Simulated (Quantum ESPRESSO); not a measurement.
## Energy of TiAl along an even scaling of the cell

System: TiAl (P-6m2, 2 atoms in the cell).
Method: Kohn-Sham DFT of a periodic cell, PBE, SSSP 1.3 efficiency PBE, no spin polarisation (Quantum ESPRESSO 7.5).

The 7 runs differ only in the geometry, by an even scaling of the cell at fixed fractional positions. The structure derives from a Materials Project entry.

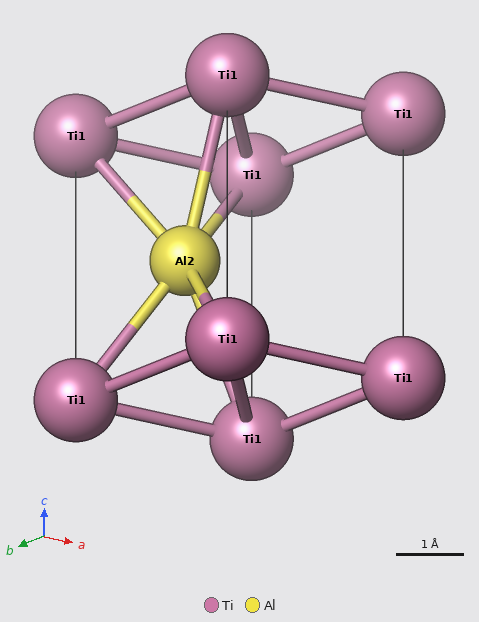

Figure 1. The structure of run 4 (ball-and-stick view of the cell of the calculation, seen at an oblique angle; atoms are numbered from 1 in the order of the input). An atom can appear more than once, as a periodic image.

## Input of run 4
```
&CONTROL
  calculation = 'scf'
  prefix = 'pwscf'
  outdir = './tmp'
  pseudo_dir = './pseudo'
  tprnfor = .true.
  tstress = .true.
  disk_io = 'nowf'
/
&SYSTEM
  ibrav = 0
  nat = 2
  ntyp = 2
  ecutwfc = 55
  ecutrho = 440
  nbnd = 13
  occupations = 'smearing'
  smearing = 'fd'
  degauss = 0.00367493
/
&ELECTRONS
  conv_thr = 4d-10
  electron_maxstep = 120
  mixing_beta = 0.5
/
ATOMIC_SPECIES
Ti    47.8670 ti_pbe_v1.4.uspp.F.UPF
Al    26.9815 Al.pbe-n-kjpaw_psl.1.0.0.UPF
CELL_PARAMETERS angstrom
   2.8672622327    0.0000000000    0.0000000000
  -1.4336311163    2.4831219328    0.0000000000
   0.0000000000    0.0000000000    4.6780830000
ATOMIC_POSITIONS crystal
Ti     0.0000000000    0.0000000000    0.0000000000
Al     0.3333333333    0.6666666667    0.5000000000
K_POINTS automatic
11 11 6 0 0 0
```

Command:
```bash
OMP_NUM_THREADS=1 pw.x -in pw.in > pw.out
```

Run 5 differs from it as follows:
```diff
-   2.8672622327    0.0000000000    0.0000000000
-  -1.4336311163    2.4831219328    0.0000000000
-   0.0000000000    0.0000000000    4.6780830000
+   2.8862512777    0.0000000000    0.0000000000
+  -1.4431256388    2.4995669282    0.0000000000
+   0.0000000000    0.0000000000    4.7090645850
```

## Results, with one run withheld

| run | volume per atom (Å³) | free energy per atom, from the lowest run given (meV) | pressure (GPa) |
| --- | --- | --- | --- |
| 1 | 15.654 | 23.65 | 7.69 |
| 2 | 15.987 | 10.54 | 4.97 |
| 3 | 16.320 | 2.82 | 2.50 |
| 4 | 16.653 | 0.00 | 0.26 |
| 5 | 16.986 | ? | ? |
| 6 | 17.320 | 7.29 | −3.63 |
| 7 | 17.653 | 16.63 | −5.32 |

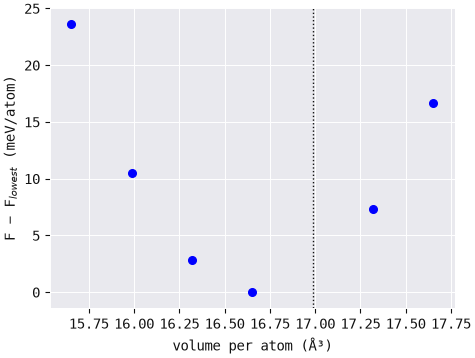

Figure 2. Free energy per atom of the runs given; the dotted line marks run 5.

What should run 5 give?

A cubic polynomial in V^(−2/3) (the Birch–Murnaghan form), fitted to the 6 runs given, misses them by under 0.01 meV per atom. With x = V^(−2/3) − 0.15384 Å⁻², it reads F = 0.25437 + 783.45 x + 5.2865e+05 x² − 3.2671e+05 x³ (meV per atom). At run 5 it gives 1.61 meV per atom, and the run itself gives 1.63. The slope of the fit gives a pressure −dF/dV of −1.78 GPa there, and the run prints −1.79 GPa. The fit has its minimum at 16.693 Å³ per atom, where V d²F/dV² gives 106 GPa. Cell shape and fractional positions are held, so this is the stiffness under even scaling; the relaxed bulk modulus wasn't computed.

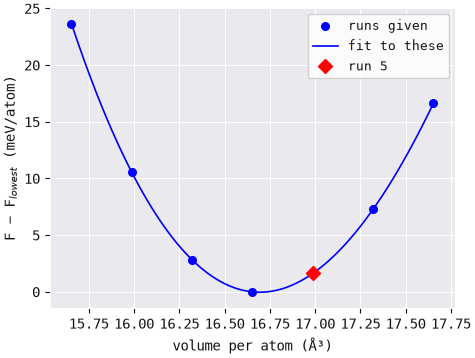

Figure 3. The fit and the withheld run.

## Some lines of the output (run 5)
```
[...]
     total energy              =    -158.61644517 Ry
     total energy              =    -158.62102977 Ry
     total energy              =    -158.78521909 Ry
     total energy              =    -158.79018683 Ry
     total energy              =    -158.79044799 Ry
     total energy              =    -158.79049933 Ry
     total energy              =    -158.79050029 Ry
     total energy              =    -158.79050051 Ry
     total energy              =    -158.79050052 Ry
     the Fermi energy is    10.1689 ev
!    total energy              =    -158.79050053 Ry
     The total energy is F=E-TS. E is the sum of the following terms:
     Computing stress (Cartesian axis) and pressure
          total   stress  (Ry/bohr**3)                   (kbar)     P=      -17.91
```

Notes on the run: negative rho.

Cost: 7 timed runs behind this (PBE single point; inputs of 2 atoms) took 20 to 28 s of wall time each (median 22 s), on one thread of Intel Xeon Platinum 8488C (Sapphire Rapids). The hosts were shared, so the times are rough.
